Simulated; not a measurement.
**Geometry relaxation of Ga$_{16}$CuN$_{16}$ (part 2 of 3)**

Continued. System: Ga$_{16}$CuN$_{16}$ (defect cell, 33 atoms in the cell). Method: DFT PBE, scalar-relativistic, plane waves, PAW, spin-polarised; cutoff 420 eV, 2×2×2 k-mesh, Gaussian smearing of 0.01 eV, collinear spins. The structure derives from a Materials Project entry. It belongs to a series of runs on one base structure; here: Cu interstitial, charge +0, atoms relaxed at the host's cell.

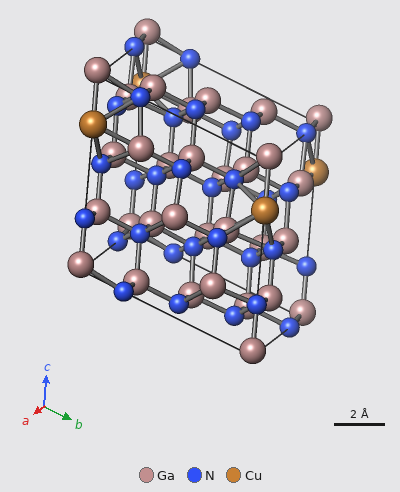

**Figure 1.** The geometry at step 5 of the log (ball-and-stick view of the cell of the calculation, seen slightly off an axis).

**Output, continued**
```
--- Forces (eV/Å), atoms counted from 1 ---
  atom   1  Ga    -0.00242422     0.00128136    -0.00169927
  atom   2  Ga    -0.00105717    -0.00512365     0.00460065
  atom   3  Ga     0.00209905     0.00021435     0.00089354
  atom   4  Ga    -0.00394982    -0.00040480     0.00539523
  atom   5  Ga     0.00186965    -0.00223027     0.00264415
  atom   6  Ga     0.00163619    -0.00037696    -0.00432059
  atom   7  Ga    -0.00004666     0.00022770     0.00093018
  atom   8  Ga     0.00287650    -0.00118941     0.00090178
  atom   9  Ga    -0.00253721     0.00140127    -0.00379217
  atom  10  Ga    -0.00303609     0.00330679     0.00001404
  atom  11  Ga     0.00432970     0.00003200    -0.00186417
  atom  12  Ga     0.00037402    -0.00511544    -0.00133033
  atom  13  Ga    -0.00216807    -0.00470995     0.00274510
  atom  14  Ga     0.00301146     0.00155535     0.00146121
  atom  15  Ga    -0.00231061     0.00446008    -0.00271474
  atom  16  Ga     0.00104008     0.00724662    -0.00054379
  atom  17  N     -0.00172142     0.00224383    -0.00149386
  atom  18  N     -0.00208802     0.00193541    -0.00234617
  atom  19  N      0.00127098    -0.00337018     0.00016519
  atom  20  N      0.00248728    -0.00364495    -0.00116744
  atom  21  N     -0.00260075     0.00241131    -0.00319791
  atom  22  N      0.00108113     0.00030600     0.00150433
  atom  23  N     -0.00241430     0.00050054     0.00049654
  atom  24  N     -0.00225037     0.00540577     0.00208105
  atom  25  N      0.00025094    -0.00119089     0.00198860
  atom  26  N      0.00311210    -0.00227305    -0.00109683
  atom  27  N      0.00180144    -0.00022782    -0.00076860
  atom  28  N      0.00206597    -0.00209307     0.00104771
  atom  29  N      0.00300315     0.00070865     0.00021757
  atom  30  N     -0.00049334    -0.00117925    -0.00064686
  atom  31  N     -0.00281302    -0.00068553    -0.00032744
  atom  32  N     -0.00184747    -0.00240127     0.00086495
  atom  33  Cu     0.00143301     0.00299712    -0.00065976
  max |Σ_I F_I| component: 1.81e-5 eV/Å
--- Band table (eV; the first three rows and the last of 8) ---
  k-point 0 ↑: bands = ["-101.0676", "-58.5129", "-58.5112", "-58.5002", "-5.5743", "-5.5618", "-5.5598", "-5.5497", "-5.1265", "-5.1253", "-5.1227", "-5.0769", "-4.9696", "-4.9688", "-4.9272", "-4.9259", "-4.9253", "-4.9197", "-4.9188", "-4.9182", "-3.8031", "-3.7985", "-3.7978", "-3.7602", "-3.7575", "-3.7568", "-3.7381", "-3.7377", "-3.7362", "-3.7356", "-3.7350", "-3.7139", "-3.7082", "-3.7078", "-3.6950", "-3.6131", "-3.6129", "-3.6119", "-3.6031", "-3.6028",
      "-3.4661", "-3.4654", "-3.4652", "-3.4286", "-3.4285", "-3.4239", "-3.4234", "-3.4233", "-3.3823", "-3.3822", "-3.3816", "-3.3790", "-3.3788", "-3.3786", "-3.3702", "-3.3702", "-3.3591", "-3.3428", "-3.3425", "-3.3424", "-3.3325", "-3.3039", "-3.3034", "-3.3033", "-3.2780", "-3.2778", "-3.2777", "-3.2770", "-3.2770", "-3.2546", "-3.2544", "-3.2540", "-3.2368", "-3.2364", "-3.2362", "-3.2235", "-3.2233", "-3.2232", "-3.1989", "-3.1988",
      "-3.1895", "-3.1893", "-3.1890", "-3.1876", "-3.1835", "-3.1834", "-3.1833", "-3.1768", "-2.0318", "-2.0311", "-2.0278", "-2.0223", "-2.0218", "-1.9632", "-1.8418", "-1.8416", "-1.8412", "-1.8108", "-1.8101", "-1.8100", "3.6844", "3.6851", "3.6878", "3.7928", "3.9342", "3.9372", "3.9381", "3.9436", "3.9448", "3.9450", "3.9716", "3.9719", "5.8302", "5.8776", "5.8780", "5.8799", "6.3789", "6.3795", "6.5407", "6.5411",
      "6.5421", "6.5438", "6.7331", "6.7333", "6.7336", "6.7817", "6.7821", "6.7852", "7.5349", "7.5353", "7.6754", "7.6759", "7.6762", "7.9100", "7.9105", "7.9111", "8.0626", "8.0986", "8.0989", "8.1025", "8.6545", "8.6551", "8.6641", "8.8286", "8.8286", "9.3474", "9.3478", "9.3485", "9.4517", "9.4554", "9.4560", "10.3594", "10.3612", "13.3549", "13.5758", "13.5769", "13.5802", "14.8384", "14.8390", "14.8421",
      "14.8512", "14.8521", "14.8813", "15.0063", "15.0075", "15.0083", "15.0173", "15.0265", "15.0274", "16.8770", "16.8780", "16.8830", "17.1015", "17.3513", "17.3520", "17.3896", "17.3900", "17.3935", "17.4439", "17.4447", "17.4449", "18.2483", "18.2490", "18.2511", "18.5752", "19.5284", "19.5367", "19.5371"]
  k-point 1 ↑: bands = ["-101.0675", "-58.5129", "-58.5112", "-58.5002", "-5.8187", "-5.4696", "-5.4649", "-5.4187", "-5.1515", "-5.1399", "-5.0921", "-5.0175", "-5.0080", "-5.0079", "-4.9729", "-4.9725", "-4.9278", "-4.9168", "-4.8959", "-4.8771", "-3.8045", "-3.8001", "-3.7991", "-3.7640", "-3.7594", "-3.7583", "-3.7416", "-3.7367", "-3.7366", "-3.7336", "-3.7320", "-3.7165", "-3.7147", "-3.7089", "-3.7088", "-3.6275", "-3.6187", "-3.6179", "-3.5888", "-3.5829",
      "-3.4644", "-3.4643", "-3.4573", "-3.4337", "-3.4285", "-3.4274", "-3.4271", "-3.4183", "-3.4182", "-3.4104", "-3.4054", "-3.4046", "-3.3798", "-3.3784", "-3.3780", "-3.3757", "-3.3621", "-3.3619", "-3.3321", "-3.3284", "-3.3284", "-3.3234", "-3.3062", "-3.2882", "-3.2879", "-3.2740", "-3.2712", "-3.2712", "-3.2680", "-3.2598", "-3.2492", "-3.2490", "-3.2373", "-3.2289", "-3.2250", "-3.2246", "-3.2240", "-3.2175", "-3.2159", "-3.2107",
      "-3.2102", "-3.2099", "-3.1946", "-3.1943", "-3.1857", "-2.9079", "-2.8915", "-2.8723", "-2.8712", "-2.3107", "-2.2269", "-2.2082", "-2.2081", "-2.1650", "-1.6819", "-1.6813", "-1.6806", "-1.6380", "-1.5549", "-1.4719", "3.3799", "3.4560", "3.4666", "3.4671", "3.8734", "3.8738", "3.9841", "4.0630", "4.0819", "4.0845", "4.5661", "5.4511", "5.4669", "5.5221", "5.5236", "5.7002", "5.7811", "5.8706", "5.8714", "6.4122",
      "6.6426", "6.6443", "6.7862", "6.9591", "7.2200", "7.2962", "7.3592", "7.3612", "7.6233", "7.6245", "7.7232", "7.7298", "7.7360", "7.7370", "7.7617", "7.8444", "7.8460", "8.0393", "8.2232", "8.4603", "8.5157", "8.5159", "8.8176", "8.8186", "8.8562", "8.9368", "9.0025", "9.0595", "9.0610", "9.4590", "9.4605", "10.1766", "10.3410", "12.7660", "13.4820", "14.1029", "14.1856", "14.3955", "14.6327", "14.6359",
      "14.9137", "14.9508", "15.0183", "15.0190", "15.2087", "16.0814", "16.0868", "16.0943", "16.0986", "16.5119", "16.9444", "16.9447", "17.0118", "17.2175", "17.2204", "17.3254", "17.3318", "17.3614", "17.3968", "17.5283", "17.5438", "17.6103", "17.7399", "17.7428", "18.8159", "19.1513", "19.1837", "19.1857"]
  k-point 2 ↑: bands = ["-101.0675", "-58.5129", "-58.5112", "-58.5002", "-5.8187", "-5.4716", "-5.4627", "-5.4190", "-5.1521", "-5.1394", "-5.0921", "-5.0174", "-5.0080", "-5.0074", "-4.9731", "-4.9724", "-4.9282", "-4.9176", "-4.8954", "-4.8768", "-3.8045", "-3.8000", "-3.7992", "-3.7640", "-3.7600", "-3.7578", "-3.7416", "-3.7369", "-3.7363", "-3.7334", "-3.7323", "-3.7165", "-3.7147", "-3.7091", "-3.7085", "-3.6276", "-3.6188", "-3.6178", "-3.5888", "-3.5829",
      "-3.4644", "-3.4642", "-3.4574", "-3.4335", "-3.4285", "-3.4274", "-3.4271", "-3.4184", "-3.4182", "-3.4105", "-3.4053", "-3.4044", "-3.3798", "-3.3783", "-3.3780", "-3.3759", "-3.3622", "-3.3618", "-3.3322", "-3.3285", "-3.3284", "-3.3235", "-3.3063", "-3.2883", "-3.2878", "-3.2739", "-3.2713", "-3.2712", "-3.2678", "-3.2598", "-3.2491", "-3.2489", "-3.2374", "-3.2288", "-3.2251", "-3.2246", "-3.2239", "-3.2176", "-3.2160", "-3.2105",
      "-3.2102", "-3.2100", "-3.1945", "-3.1942", "-3.1858", "-2.9077", "-2.8916", "-2.8724", "-2.8711", "-2.3106", "-2.2268", "-2.2083", "-2.2081", "-2.1651", "-1.6822", "-1.6811", "-1.6803", "-1.6383", "-1.5550", "-1.4717", "3.3799", "3.4557", "3.4667", "3.4675", "3.8728", "3.8738", "3.9845", "4.0628", "4.0815", "4.0852", "4.5658", "5.4510", "5.4672", "5.5216", "5.5243", "5.7006", "5.7809", "5.8702", "5.8715", "6.4119",
      "6.6426", "6.6446", "6.7863", "6.9592", "7.2196", "7.2959", "7.3586", "7.3619", "7.6233", "7.6248", "7.7235", "7.7300", "7.7354", "7.7376", "7.7618", "7.8442", "7.8460", "8.0398", "8.2228", "8.4603", "8.5156", "8.5161", "8.8180", "8.8183", "8.8558", "8.9369", "9.0017", "9.0595", "9.0608", "9.4594", "9.4608", "10.1777", "10.3399", "12.7660", "13.4819", "14.1026", "14.1861", "14.3961", "14.6319", "14.6360",
      "14.9134", "14.9510", "15.0183", "15.0195", "15.2088", "16.0818", "16.0861", "16.0947", "16.0982", "16.5115", "16.9445", "16.9452", "17.0125", "17.2167", "17.2201", "17.3257", "17.3325", "17.3609", "17.3968", "17.5278", "17.5440", "17.6101", "17.7392", "17.7425", "18.8165", "19.1506", "19.1838", "19.1861"]
  k-point 3 ↓: bands = ["-101.0665", "-58.5115", "-58.5099", "-58.4989", "-5.7962", "-5.4535", "-5.4451", "-5.4025", "-5.1338", "-5.1224", "-5.0736", "-5.0008", "-4.9922", "-4.9915", "-4.9574", "-4.9569", "-4.9136", "-4.9036", "-4.8808", "-4.8635", "-3.8011", "-3.7965", "-3.7959", "-3.7608", "-3.7569", "-3.7545", "-3.7379", "-3.7332", "-3.7327", "-3.7301", "-3.7294", "-3.7128", "-3.7117", "-3.7062", "-3.7055", "-3.6240", "-3.6155", "-3.6145", "-3.5856", "-3.5798",
      "-3.4623", "-3.4621", "-3.4547", "-3.4313", "-3.4266", "-3.4255", "-3.4251", "-3.4165", "-3.4163", "-3.4083", "-3.4034", "-3.4024", "-3.3777", "-3.3764", "-3.3760", "-3.3740", "-3.3604", "-3.3600", "-3.3304", "-3.3267", "-3.3267", "-3.3218", "-3.3042", "-3.2867", "-3.2861", "-3.2721", "-3.2696", "-3.2696", "-3.2663", "-3.2582", "-3.2476", "-3.2474", "-3.2359", "-3.2274", "-3.2237", "-3.2231", "-3.2225", "-3.2162", "-3.2146", "-3.2091",
      "-3.2088", "-3.2086", "-3.1932", "-3.1928", "-3.1845", "-2.8994", "-2.8832", "-2.8641", "-2.8628", "-2.2967", "-2.2145", "-2.1955", "-2.1953", "-2.1525", "-1.6679", "-1.6661", "-1.6650", "-1.6228", "-1.5386", "-1.4557", "3.4037", "3.4775", "3.4892", "3.4896", "3.8908", "3.8918", "4.0058", "4.0832", "4.1007", "4.1045", "4.5857", "5.4756", "5.4917", "5.5457", "5.5486", "5.7218", "5.8019", "5.8926", "5.8939", "6.4357",
      "6.6639", "6.6660", "6.8108", "6.9796", "7.2385", "7.3139", "7.3793", "7.3826", "7.6444", "7.6461", "7.7462", "7.7517", "7.7589", "7.7611", "7.7828", "7.8665", "7.8685", "8.0602", "8.2501", "8.4840", "8.5358", "8.5363", "8.8412", "8.8418", "8.8797", "8.9612", "9.0128", "9.0778", "9.0792", "9.4819", "9.4835", "10.1963", "10.3593", "12.8096", "13.5284", "14.1489", "14.2324", "14.4387", "14.6708", "14.6762",
      "14.9575", "14.9800", "15.0504", "15.0518", "15.2376", "16.1214", "16.1310", "16.1413", "16.1504", "16.5327", "16.9716", "16.9721", "17.0414", "17.2466", "17.2503", "17.3559", "17.3641", "17.3906", "17.4229", "17.5657", "17.5739", "17.6594", "17.7743", "17.7780", "18.8327", "19.1766", "19.2095", "19.2115"]
--- Relaxed structure (5 steps of the walk, 5 accepted, 0 SCFs on fresh bases) ---
  F+E_penalty+E_count = -73304.84046730 eV   max|allowed force component| = 7.246e-3 eV/Å
  atoms:
    - { symbol: Ga, position: [0.2528928279912588, 0.7541730845320402, 0.002821108783463283] }
    - { symbol: Ga, position: [0.49974007416884253, 0.745612678998802, 0.7490030516758248] }
    - { symbol: Ga, position: [0.721141680126129, 0.721607329674868, 0.4711130404344952] }
    - { symbol: Ga, position: [-0.001399728637715203, -0.0010429632469061145, 1.0283167558029613] }
    - { symbol: Ga, position: [0.2782614300481083, -0.000823525034031436, 0.7486515075990448] }
    - { symbol: Ga, position: [-0.0008696397289658098, 0.7456435372416585, 0.2498311757907973] }
    - { symbol: Ga, position: [0.7537490430793377, 0.253277102383749, 0.002829586949587848] }
    - { symbol: Ga, position: [0.499824459476594, -0.0005258307917024177, 0.49519157094071947] }
    - { symbol: Ga, position: [0.7452499789807181, -0.00043576857697757987, 0.2498549071965976] }
    - { symbol: Ga, position: [-0.0011749137851406466, 0.27878185631929286, 0.7486685026990744] }
    - { symbol: Ga, position: [0.4984477875276544, 0.4988868147005212, -0.005129618769115286] }
    - { symbol: Ga, position: [0.25287103814755885, 0.2533351635343077, 0.5036981355682466] }
    - { symbol: Ga, position: [0.745137317483472, 0.5002122457503253, 0.7489841941716561] }
    - { symbol: Ga, position: [0.4983408963671242, 0.245255307249626, 0.24835340204600964] }
    - { symbol: Ga, position: [-0.0009128398238517099, 0.5002983984909097, 0.4951876216920502] }
    - { symbol: Ga, position: [0.2448706060245282, 0.4987484737657314, 0.24833357551780227] }
    - { symbol: N, position: [0.2509483101099786, -0.00035401878544216725, 1.000922074567642] }
    - { symbol: N, position: [0.515168890313409, -0.0005308230984699819, 0.7490159210824968] }
    - { symbol: N, position: [0.7473799557885715, -0.00019434220507452693, 0.4973631262453223] }
    - { symbol: N, position: [-0.0007778547209165709, 0.25135654331639623, 1.0009005133778575] }
    - { symbol: N, position: [0.2510697237856729, 0.25145539724068844, 0.7492227635782922] }
    - { symbol: N, position: [-0.0009448953783494918, -0.0005221500050649475, 0.2652639372552066] }
    - { symbol: N, position: [0.7490882118688676, 0.4994728415925348, -0.0009506843804393816] }
    - { symbol: N, position: [0.49902971472397645, 0.24944343619746098, 0.4990209598839529] }
    - { symbol: N, position: [0.7490375663106381, 0.24952568862768623, 0.2490232192173039] }
    - { symbol: N, position: [-0.000966212995816243, 0.5156505658737454, 0.7490128642567838] }
    - { symbol: N, position: [0.4990897010269223, 0.7495436857526843, -0.0009143710408196087] }
    - { symbol: N, position: [0.2490360213044731, 0.4994738132995068, 0.49899925305117143] }
    - { symbol: N, position: [0.74730362811938, 0.7477778535491209, 0.7493191686660023] }
    - { symbol: N, position: [0.4841155696258422, 0.4845236612913075, 0.23406648495997026] }
    - { symbol: N, position: [-0.0006672069431542527, 0.7478160341883745, 0.49733603979694596] }
    - { symbol: N, position: [0.24908589141484974, 0.7494385317549132, 0.24897990828220798] }
    - { symbol: Cu, position: [0.0009582101000008558, 0.0014522438174172647, 0.751162788300887] }
--- Löwdin populations: 33 sites ---
  site symbol       q [e]    m [muB]
     0     Ga     12.2634     0.0084
     1     Ga     12.2632     0.0084
     2     Ga     12.3574     0.0127
     3     Ga     12.3584     0.0129
     4     Ga     12.3583     0.0129
     5     Ga     12.2633     0.0084
     6     Ga     12.2634     0.0084
     7     Ga     12.2632     0.0084
     8     Ga     12.2632     0.0084
     9     Ga     12.3584     0.0129
    10     Ga     12.2633     0.0083
    11     Ga     12.2633     0.0084
    12     Ga     12.2633     0.0084
    13     Ga     12.2633     0.0083
    14     Ga     12.2633     0.0084
    15     Ga     12.2634     0.0083
    16      N      5.7354     0.0227
    17      N      5.7188     0.0194
    18      N      5.7339     0.0227
    19      N      5.7355     0.0227
    20      N      5.7352     0.0227
    21      N      5.7188     0.0194
    22      N      5.7235     0.0199
    23      N      5.7235     0.0199
    24      N      5.7235     0.0199
    25      N      5.7188     0.0194
    26      N      5.7235     0.0199
    27      N      5.7235     0.0199
    28      N      5.7340     0.0227
    29      N      5.7188     0.0192
    30      N      5.7339     0.0227
    31      N      5.7235     0.0199
    32     Cu     18.1410     0.0094
  spilling = 0.002094 (of n_electrons = 307.000000)
```

**File populations.tsv**
```
# site	symbol	l	j	q_up	q_dn
# orbitals = lowdin
# n_electrons = 307.000000
# spilling = 0.002094
0	Ga	0_4S	-	0.423838	0.418978
0	Ga	1_4P	-	0.722790	0.719340
0	Ga	2_3D	-	4.989279	4.989200
1	Ga	0_4S	-	0.423767	0.418907
1	Ga	1_4P	-	0.722774	0.719331
1	Ga	2_3D	-	4.989269	4.989189
2	Ga	0_4S	-	0.448059	0.438297
2	Ga	1_4P	-	0.747674	0.744730
2	Ga	2_3D	-	4.989325	4.989295
3	Ga	0_4S	-	0.448575	0.438691
3	Ga	1_4P	-	0.747755	0.744784
3	Ga	2_3D	-	4.989302	4.989266
4	Ga	0_4S	-	0.448481	0.438623
4	Ga	1_4P	-	0.747775	0.744810
4	Ga	2_3D	-	4.989305	4.989269
5	Ga	0_4S	-	0.423789	0.418921
5	Ga	1_4P	-	0.722779	0.719337
5	Ga	2_3D	-	4.989269	4.989189
6	Ga	0_4S	-	0.423867	0.419005
6	Ga	1_4P	-	0.722745	0.719297
6	Ga	2_3D	-	4.989282	4.989203
7	Ga	0_4S	-	0.423769	0.418908
7	Ga	1_4P	-	0.722767	0.719330
7	Ga	2_3D	-	4.989268	4.989189
8	Ga	0_4S	-	0.423767	0.418902
8	Ga	1_4P	-	0.722780	0.719340
8	Ga	2_3D	-	4.989267	4.989188
9	Ga	0_4S	-	0.448546	0.438678
9	Ga	1_4P	-	0.747763	0.744796
9	Ga	2_3D	-	4.989308	4.989272
10	Ga	0_4S	-	0.423908	0.419070
10	Ga	1_4P	-	0.722634	0.719211
10	Ga	2_3D	-	4.989296	4.989216
11	Ga	0_4S	-	0.423821	0.418959
11	Ga	1_4P	-	0.722766	0.719312
11	Ga	2_3D	-	4.989277	4.989198
12	Ga	0_4S	-	0.423794	0.418932
12	Ga	1_4P	-	0.722755	0.719315
12	Ga	2_3D	-	4.989271	4.989192
13	Ga	0_4S	-	0.423914	0.419071
13	Ga	1_4P	-	0.722621	0.719198
13	Ga	2_3D	-	4.989296	4.989217
14	Ga	0_4S	-	0.423776	0.418913
14	Ga	1_4P	-	0.722782	0.719343
14	Ga	2_3D	-	4.989269	4.989190
15	Ga	0_4S	-	0.423907	0.419066
15	Ga	1_4P	-	0.722645	0.719221
15	Ga	2_3D	-	4.989296	4.989217
16	N	0_2S	-	0.740006	0.728479
16	N	1_2P	-	2.139044	2.127878
17	N	0_2S	-	0.715330	0.707247
17	N	1_2P	-	2.153770	2.142448
18	N	0_2S	-	0.739490	0.727994
18	N	1_2P	-	2.138824	2.127620
19	N	0_2S	-	0.740044	0.728525
19	N	1_2P	-	2.139029	2.127863
20	N	0_2S	-	0.739954	0.728429
20	N	1_2P	-	2.139001	2.127843
```

Time and hardware: the PBE relaxation behind this (33 atoms in its input) took 69 s of wall time on 4 threads of Intel Xeon 6975P-C (Granite Rapids), with a peak memory of 1.8 GiB. Launch command: `dft run input.yaml --threads 4 --pin off --max-ram 10240MiB --backend cpu --events-out ev --progress --plain --runs-dir out`. The machine was shared, and the program was a development build.
